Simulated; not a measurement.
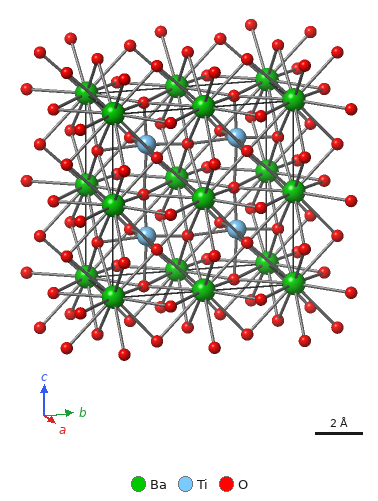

Starting frame of a dynamics run of a 20-atom cell of BaTiO3 (built on the measured structure type). The picture is a ball-and-stick view of the simulation cell, seen slightly off an axis. Bonds to atoms that aren't drawn are left out.

Method: DFT, PBE, plane waves, PAW.

Input
```yaml
crystal:
  lattice:
    - [3.963414398, 0.0, 0.0]
    - [0.0, 5.7154925229, 5.7484216848]
    - [0.0, -5.7154925229, 5.7484216848]
  atoms:
    - { symbol: Ba, position: [0.0, 0.0042061503, 0.0042061503] }
    - { symbol: Ti, position: [0.5, 0.2619803632, 0.2619803632] }
    - { symbol: O, position: [0.0, 0.2451942104, 0.2451942104] }
    - { symbol: O, position: [0.5, 0.2469863199, 0.4900729562] }
    - { symbol: O, position: [0.5, 0.4900729562, 0.2469863199] }
    - { symbol: Ba, position: [0.0, 0.0042061503, 0.5042061503] }
    - { symbol: Ti, position: [0.5, 0.2619803632, 0.7619803632] }
    - { symbol: O, position: [0.0, 0.2451942104, 0.7451942104] }
    - { symbol: O, position: [0.5, 0.2469863199, 0.9900729562] }
    - { symbol: O, position: [0.5, 0.4900729562, 0.7469863199] }
    - { symbol: Ba, position: [0.0, 0.5042061503, 0.0042061503] }
    - { symbol: Ti, position: [0.5, 0.7619803632, 0.2619803632] }
    - { symbol: O, position: [0.0, 0.7451942104, 0.2451942104] }
    - { symbol: O, position: [0.5, 0.7469863199, 0.4900729562] }
    - { symbol: O, position: [0.5, 0.9900729562, 0.2469863199] }
    - { symbol: Ba, position: [0.0, 0.5042061503, 0.5042061503] }
    - { symbol: Ti, position: [0.5, 0.7619803632, 0.7619803632] }
    - { symbol: O, position: [0.0, 0.7451942104, 0.7451942104] }
    - { symbol: O, position: [0.5, 0.7469863199, 0.9900729562] }
    - { symbol: O, position: [0.5, 0.9900729562, 0.7469863199] }
kpoints:
  mp_grid: { grid: [4, 2, 2] }
hamiltonian:
  xc: pbe
scf:
  occupations: { method: fermi_dirac, width: 0.146 }
md:
  ensemble: nve
  temperature: 1700
  timestep: 1.5
  n_steps: 40
  initial_velocities: maxwell_boltzmann
  seed: 1992
```

Command:
```bash
dft run input.yaml --threads 4 --pin off --max-ram 5529MiB --backend cpu --events-out ev --progress --plain --runs-dir out
```

### What does the trajectory do?

The mean temperature in the second half is 826 K (standard deviation 107 K). The first frame carries almost no forces, so kinetic energy first flows into potential energy: the temperature drops from 1700 to 690 K within 28 fs, and without a thermostat its mean stays below the start. The potential energy is still drifting at the end, so the run hasn't reached equilibrium. The potential energy in the second half lies on average 108 meV per atom above the first frame. Root-mean-square distances from the starting positions over the second half, with the common drift of all atoms taken out: Ba 0.27 Å, O 0.20 Å, Ti 0.11 Å. The run lasts only 60 fs, too short to tell vibration from diffusion. The total energy stays between −0.0079 and 0.45 meV per atom of its start. A straight-line fit has a slope that amounts to +0.095 meV per atom over 60 fs (under 0.1 % of the mean kinetic energy), and the ripple about it is 0.4 % of the kinetic energy's fluctuation. With a drift under 2 % and a ripple under 7 %, the integration is accurate.

Along the run (each row but the first and the last is the mean over the interval that it begins):

| time (fs) | potential energy (meV/atom) | T (K) |
| --- | --- | --- |
| 0.0 | 0.0 | 1700 |
| 6.0 | 55.3 | 1252 |
| 12.0 | 94.2 | 936 |
| 18.0 | 108.3 | 820 |
| 24.0 | 121.7 | 712 |
| 30.0 | 116.3 | 756 |
| 36.0 | 92.2 | 951 |
| 42.0 | 91.9 | 953 |
| 48.0 | 115.1 | 766 |
| 54.0 | 120.4 | 722 |
| 60.0 | 114.8 | 767 |

The paths of the atoms, magnified 2 times:

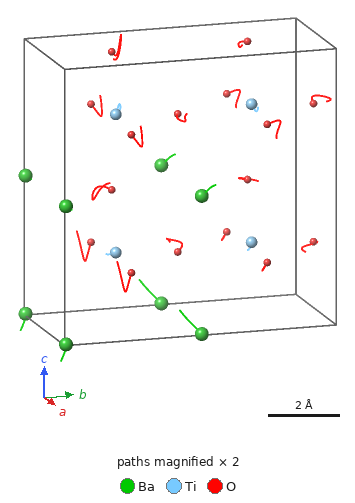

Cost: 3.6 min on 4 threads of Arm Neoverse V1, with other jobs on the host, peak memory 1.1 GiB.
